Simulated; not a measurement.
# What a change does: single-point calculation on YCu

System: YCu (Pm-3m, 2 atoms in the cell).
Method of run 1: DFT, PBEsol, all-electron LAPW, Ueff = 3 eV on Y d, no spin polarisation.

The structure derives from a Materials Project entry. Text and figures count atoms from 1; the logs count them from 0 in places.

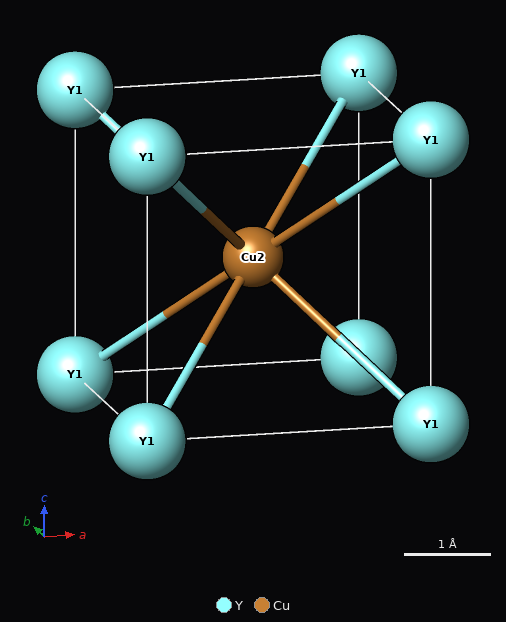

Fig. 1: The input geometry (ball-and-stick view of the cell of the calculation, seen at an oblique angle; atoms are numbered from 1 in the order of the input).

## Input, run 1
```yaml
crystal:
  lattice:
    - [3.42728658994, 0.0, 0.0]
    - [0.0, 3.42728658994, 0.0]
    - [0.0, 0.0, 3.42728658994]
  atoms:
    - { symbol: "Y", position: [0.0, 0.0, 0.0] }
    - { symbol: Cu, position: [0.5, 0.5, 0.5] }
kpoints:
  mp_grid: { grid: [10, 10, 10] }
scf:
  occupations: { method: fermi_dirac, width: 0.05 }
hamiltonian:
  xc: pbesol
  pseudopotentials: { kind: all_electron, lapw: { basis_error: 0.001 } }
  hubbard: { sites: [{ species: "Y", l: d, u_eff: 3.0 }], double_counting: amf }
output:
  forces: true
  stress: true
  eigenvalues: true
  eigenstates:
    nscf_kmesh: { grid: [16, 16, 16] }
    de_dk: true
    e_range: [-14, 14]
  optics:
    e_range: [0, 20]
    de: 0.2
    sigma: 0.2
    bands: { spectra_wanted_up_to: 20 }
    nscf_kmesh: { grid: [16, 16, 16] }
    drude_damping: 0.05
checkpoint:
  write: ck
  write_wavefunctions: false
```

Launched with:
```bash
dft run input.yaml --threads 1 --pin off --max-ram 3072MiB --backend cpu --events-out ev --progress --plain --runs-dir out
```

Hardware: 1 thread of Intel Xeon (Sapphire Rapids), 64 GiB of memory available, shared host.

## Output, shortened to warnings, some set-up lines, iterations and results (run 1)
```
Basis set: ecut = 198.94441442989785 eV, 251 PW (Γ), exchange–correlation at level 2
Symmetry: 48 space group operations
k-points: 56 of 1000
Initial density: superposition of atomic densities (chi_scale 0.1, normalization cell, long waves kept (reshape's long-wave potential 0.00 eV rms))
[...]
SCF iter   1: F=—  HF=-137066.297923 eV  |F-HF|=—  |Δ(HF+E_count)|=         —  Δρ=5.01e-2  dr2=1.61e0  ethr=3.50e-3  ⟨swp⟩=2.0  Hψ=9815  notcnv=0
SCF iter   2: F=—  HF=-137080.748803 eV  |F-HF|=—  |Δ(HF+E_count)|=    1.45e1  Δρ=5.46e-2  dr2=2.40e0  ethr=3.50e-3  ⟨swp⟩=3.0  Hψ=5321  notcnv=0
SCF iter   3: F=—  HF=-137068.485077 eV  |F-HF|=—  |Δ(HF+E_count)|=    1.23e1  Δρ=3.90e-2  dr2=1.29e0  ethr=3.50e-3  ⟨swp⟩=2.0  Hψ=4536  notcnv=0
SCF iter   4: F=—  HF=-137064.157731 eV  |F-HF|=—  |Δ(HF+E_count)|=    4.33e0  Δρ=1.11e-2  dr2=1.05e-1  ethr=2.28e-4  ⟨swp⟩=2.0  Hψ=7812  notcnv=0
SCF iter   5: F=—  HF=-137064.226201 eV  |F-HF|=—  |Δ(HF+E_count)|=         —  Δρ=9.01e-3  dr2=7.72e-2  ethr=2.28e-4  ⟨swp⟩=2.0  Hψ=4750  notcnv=0
[... 8 lines ...]
SCF iter  14: F=—  HF=-137064.136682 eV  |F-HF|=—  |Δ(HF+E_count)|=  9.90e-10  Δρ=8.60e-7  dr2=3.67e-10  ethr=2.12e-11  ⟨swp⟩=2.0  Hψ=4714  notcnv=0
SCF iter  15: F=—  HF=-137064.136682 eV  |F-HF|=—  |Δ(HF+E_count)|=  1.16e-10  Δρ=2.43e-7  dr2=2.69e-11  ethr=5.03e-12 (applied; sched 1.00e-12)  ⟨swp⟩=2.0  Hψ=4714  notcnv=0
SCF iter  16: F=—  HF=-137064.136682 eV  |F-HF|=—  |Δ(HF+E_count)|=  2.91e-11  Δρ=7.56e-8  dr2=3.00e-12  ethr=5.03e-12 (applied; sched 1.00e-12)  ⟨swp⟩=2.0  Hψ=4714  notcnv=0
SCF iter  17: F=-137064.136682 eV  HF=-137064.136682 eV  |F-HF|=2.91e-11  |Δ(HF+E_count)|=  2.91e-11  Δρ=1.33e-8  dr2=4.08e-14  ethr=5.03e-12 (applied; sched 1.00e-12)  …
SCF 1 converged in 17 iterations: F = -137064.136682 eV  dr2 = 4.08e-14
NSCF: frozen V_eff on 165 k-points
NSCF: frozen V_eff on 165 k-points
SCF converged after 17 iterations
Free energy (F): -137064.136682 eV
Harris-Foulkes:  -137064.136682 eV  (|F-HF|=2.91e-11)
Internal energy: -137064.123303 eV  (E = F + TS)
E sigma→0 (E₀):  -137064.129992 eV
Entropy (-TS):   -0.013379 eV (-6.690 meV/atom)
Fermi energy:    13.779373 eV
--- Per-component energies (eV) ---
  E_band       = -3407.129224
  E_kinetic    = 140703.147583
  E_xc         = -4733.928826
  E_hubbard    = -0.062689  (on-site DFT+U / exact-exchange correction)
  E_vhub       = -0.125604  (the Hubbard potential's part of the band-sum identity)
  E_electrostatic = -273033.279371  (all electrons and nuclei)
  E_smearing   = -0.013379  (= −TS)
  E_closure    = 0.000000  (closes the sum)
  E_atoms      = -137054.340326  (free atoms, spherical and without spin; not in F)
  Σ components = -137064.136682   (vs F -137064.136682, Δ=0.00e0)
  Basis errors (estimates in eV, not in F): energy 2.3e-4 per atom: plane waves 1.8e-4 (9.5e-5 summed), levels above the bands 2.7e-56, relativity 4.4e-9, radial functions 4.9e-5, core shells 6.4e-7; eigenvalues (radial functions only) 1.9e-6; not estimated: angular momenta, meshes, grids; target …
DFT+U double counting: amf (around mean field; hamiltonian.hubbard.double_counting)
--- Forces (eV/Å), atoms counted from 1 ---
  atom   1  Y     -0.00000000     0.00000000    -0.00000000
  atom   2  Cu     0.00000000     0.00000000     0.00000000
  max |Σ_I F_I| component: 1.05e-30 eV/Å
--- Stress (GPa, compression-positive) ---
       -0.357502      -0.000000       0.000000
       -0.000000      -0.357502       0.000000
        0.000000       0.000000      -0.357502
  P = ⅓ Tr σ = -0.3575 GPa (-3.575 kbar)
Occupation matrices written to [file]
--- Fermi surface from the table of eigenstates, both spin states counted (twice the sheets' area in a run without spin) ---
  How far the three rows differ hints at the mesh's error and does not bound it.
  reading                E - E_F (eV)   area (Å⁻²)  resistivity times mean free path along x, y, z (Ω·m²), under one mean free path over the surface
  by tetrahedra                0.0359       27.749  1.1017e-15  1.1017e-15  1.1017e-15
  by the states' slopes        0.0533       26.868  1.1378e-15  1.1378e-15  1.1378e-15
  on every second point        0.0060       26.567  1.1507e-15  1.1507e-15  1.1507e-15
```

For run 2 the input was changed thus:
```diff
-  hubbard: { sites: [{ species: "Y", l: d, u_eff: 3.0 }], double_counting: amf }
```

What does this change do to the results?

The total energies belong to different models, so their difference says nothing on which is more stable or more accurate. The pressure goes from −0.36 to 0.01 GPa.

## Output, shortened to warnings, some set-up lines, iterations and results (run 2)
```
Basis set: ecut = 198.94441442989785 eV, 251 PW (Γ), exchange–correlation at level 2
Symmetry: 48 space group operations
k-points: 56 of 1000
Initial density: superposition of atomic densities (chi_scale 0.1, normalization cell, long waves kept (reshape's long-wave potential 0.00 eV rms))
[...]
SCF iter   1: F=—  HF=-137066.297928 eV  |F-HF|=—  |Δ(HF+E_count)|=         —  Δρ=5.01e-2  dr2=1.61e0  ethr=3.50e-3  ⟨swp⟩=2.0  Hψ=9815  notcnv=0
SCF iter   2: F=—  HF=-137080.733157 eV  |F-HF|=—  |Δ(HF+E_count)|=    1.44e1  Δρ=5.46e-2  dr2=2.40e0  ethr=3.50e-3  ⟨swp⟩=3.0  Hψ=5319  notcnv=0
SCF iter   3: F=—  HF=-137068.694150 eV  |F-HF|=—  |Δ(HF+E_count)|=    1.20e1  Δρ=3.95e-2  dr2=1.32e0  ethr=3.50e-3  ⟨swp⟩=2.0  Hψ=4536  notcnv=0
SCF iter   4: F=—  HF=-137064.167353 eV  |F-HF|=—  |Δ(HF+E_count)|=    4.53e0  Δρ=1.45e-2  dr2=1.91e-1  ethr=2.86e-3  ⟨swp⟩=2.3  Hψ=4555  notcnv=0
SCF iter   5: F=—  HF=-137064.187866 eV  |F-HF|=—  |Δ(HF+E_count)|=         —  Δρ=9.81e-3  dr2=9.29e-2  ethr=4.16e-4  ⟨swp⟩=2.0  Hψ=4968  notcnv=0
[... 7 lines ...]
SCF iter  13: F=—  HF=-137064.088598 eV  |F-HF|=—  |Δ(HF+E_count)|=   1.14e-8  Δρ=1.84e-6  dr2=1.64e-9  ethr=3.73e-11  ⟨swp⟩=2.0  Hψ=4721  notcnv=0
SCF iter  14: F=—  HF=-137064.088598 eV  |F-HF|=—  |Δ(HF+E_count)|=  2.04e-10  Δρ=4.87e-7  dr2=1.27e-10  ethr=5.03e-12 (applied; sched 3.56e-12)  ⟨swp⟩=2.0  Hψ=4721  notcnv=0
SCF iter  15: F=—  HF=-137064.088598 eV  |F-HF|=—  |Δ(HF+E_count)|=  1.46e-10  Δρ=1.30e-7  dr2=6.35e-12  ethr=5.03e-12 (applied; sched 1.00e-12)  ⟨swp⟩=2.0  Hψ=4721  notcnv=0
SCF iter  16: F=-137064.088598 eV  HF=-137064.088598 eV  |F-HF|=2.04e-10  |Δ(HF+E_count)|=  2.62e-10  Δρ=4.61e-8  dr2=7.26e-13  ethr=5.03e-12 (applied; sched 1.00e-12)  …
SCF 1 converged in 16 iterations: F = -137064.088598 eV  dr2 = 7.26e-13
NSCF: frozen V_eff on 165 k-points
NSCF: frozen V_eff on 165 k-points
SCF converged after 16 iterations
Free energy (F): -137064.088598 eV
Harris-Foulkes:  -137064.088598 eV  (|F-HF|=2.04e-10)
Internal energy: -137064.079968 eV  (E = F + TS)
E sigma→0 (E₀):  -137064.084283 eV
Entropy (-TS):   -0.008629 eV (-4.315 meV/atom)
Fermi energy:    13.801328 eV
--- Per-component energies (eV) ---
  E_band       = -3407.370867
  E_kinetic    = 140703.444430
  E_xc         = -4733.903500
  E_electrostatic = -273033.620898  (all electrons and nuclei)
  E_smearing   = -0.008629  (= −TS)
  E_closure    = 0.000000  (closes the sum)
  E_atoms      = -137054.340326  (free atoms, spherical and without spin; not in F)
  Σ components = -137064.088598   (vs F -137064.088598, Δ=0.00e0)
  Basis errors (estimates in eV, not in F): energy 2.2e-4 per atom: plane waves 1.8e-4 (9.5e-5 summed), levels above the bands 4.7e-56, relativity 4.5e-9, radial functions 3.7e-5, core shells 6.4e-7; eigenvalues (radial functions only) 1.9e-6; not estimated: angular momenta, meshes, grids; target …
--- Forces (eV/Å), atoms counted from 1 ---
  atom   1  Y     -0.00000000     0.00000000     0.00000000
  atom   2  Cu     0.00000000    -0.00000000     0.00000000
  max |Σ_I F_I| component: 5.75e-31 eV/Å
--- Stress (GPa, compression-positive) ---
        0.005510      -0.000000       0.000000
       -0.000000       0.005510       0.000000
        0.000000       0.000000       0.005510
  P = ⅓ Tr σ = 0.0055 GPa (0.055 kbar)
--- Fermi surface from the table of eigenstates, both spin states counted (twice the sheets' area in a run without spin) ---
  How far the three rows differ hints at the mesh's error and does not bound it.
  reading                E - E_F (eV)   area (Å⁻²)  resistivity times mean free path along x, y, z (Ω·m²), under one mean free path over the surface
  by tetrahedra                0.0273       26.907  1.1362e-15  1.1362e-15  1.1362e-15
  by the states' slopes        0.0485       27.292  1.1202e-15  1.1202e-15  1.1202e-15
  on every second point       -0.0112       25.595  1.1944e-15  1.1944e-15  1.1944e-15
```

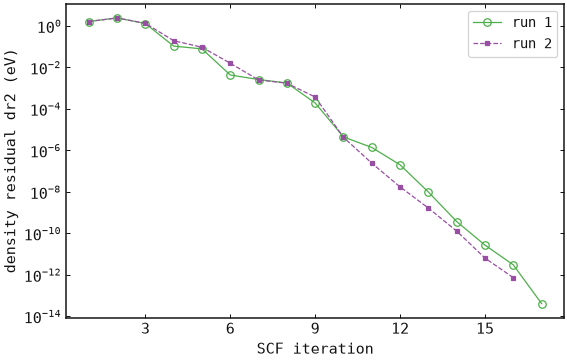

Fig. 2: Convergence of the two runs: density residual dr2 against the SCF iteration. Run 1 takes 17 iterations in all, and run 2 takes 16.

## The two runs side by side

```tsv
quantity	run 1	run 2
outcome	converged	converged
free energy per atom (eV)	−68532.0683	−68532.0443
energy per atom, smearing taken to zero (eV)	−68532.0650	−68532.0421
pressure (GPa)	−0.36	0.01
largest force (eV/Å)	0.000	0.000
irreducible k-points	56	56
plane waves at Γ	251	251
wall time (shared host)	83 s	65 s
```

For both runs: Warnings: the optical spectrum is taken on partly filled bands.
